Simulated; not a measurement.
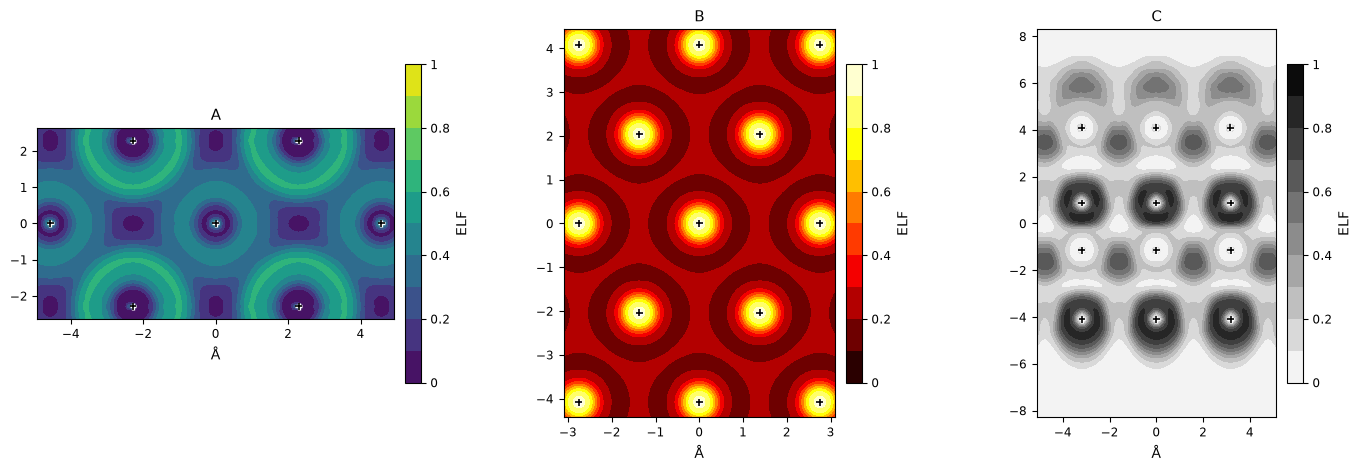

The electron localisation function of 3 systems, each on a plane through atoms (crosses mark nuclei in the plane).

Theory: DFT PBEsol, scalar-relativistic, plane waves, PAW.

System 1: Cu, the (11̄0) plane of the conventional cell. Space group I4mm; a structure from a database of computed crystals, not necessarily the ambient phase; changed on purpose from its base cell (atom 1 (Cu) moved -0.100 A along Cartesian [0 0 1]); not relaxed (largest force 0.7 eV/Å); computed without spin polarisation.

```
CELL_PARAMETERS angstrom
5.77117 0.00000 0.00000
0.00000 5.77117 0.00000
0.00000 0.00000 5.50433
ATOMIC_POSITIONS crystal
Cu 0.50000 0.50000 0.48183
Cu 0.00000 0.00000 0.98183
Cu 0.75000 0.75000 0.25000
Cu 0.25000 0.25000 0.75000
Cu 0.75000 0.25000 0.75000
Cu 0.25000 0.75000 0.25000
Cu 0.50000 0.00000 0.00000
Cu 0.00000 0.50000 0.50000
Cu 0.25000 0.25000 0.25000
Cu 0.75000 0.75000 0.75000
Cu 0.50000 0.50000 0.00000
Cu 0.00000 0.00000 0.50000
Cu 0.50000 0.00000 0.50000
Cu 0.00000 0.50000 0.00000
Cu 0.75000 0.25000 0.25000
Cu 0.25000 0.75000 0.75000
```

System 2: BiTe, the (001) plane of the conventional cell. Space group I4mm; changed on purpose from its base cell (all Bi atoms moved +0.075 Å, as atom 1 along Cartesian [1 0 0]); computed without spin polarisation.

```
Bi Te
1.0
     0.00000   -3.23500   -3.23500
     0.00000    3.23500   -3.23500
     6.47000    0.00000    0.00000
Bi Te
2 2
Direct
  0.50000 0.50000 0.51159
  0.00000 0.00000 0.01159
  0.50000 0.50000 0.00000
  0.00000 0.00000 0.50000
```

System 3: GaN (slab), the (010) plane of the calculation cell, a cut from vacuum to vacuum. Not relaxed (largest force component 0.9 eV/Å).

Question: Match each panel to its system.

Answer: Panel A is system 2, BiTe: the plane holds Bi and Te. Bi–Te (3.24 Å): the ELF peaks at about 0.60 in the valence shell of Te, 1.3 Å from its nucleus, and drops to about 0.35 between the two atoms. Panel B is system 1, Cu: the plane holds Cu. Cu–Cu (2.46 Å): the ELF is about 0.20 at the midpoint; no shared electron pair shows on this line. Panel C is system 3, GaN: the plane holds N and Ga. Ga–N (2.01 Å): the ELF peaks at about 0.85 in the valence shell of N, 0.7 Å from its nucleus, and is about 0.40 at the midpoint.

Timing: 3 timed runs behind this (PBEsol single point; inputs of 2 to 8 atoms) needed 14 to 38 s of wall time each, on 1 to 4 threads of Intel Xeon 6975P-C (Granite Rapids). Launch command of the longest: `dft run input.yaml --threads 2 --pin off --max-ram 5120MiB --backend cpu --events-out ev --progress --plain --runs-dir out`. The hosts were shared with other jobs. The program was a development build.
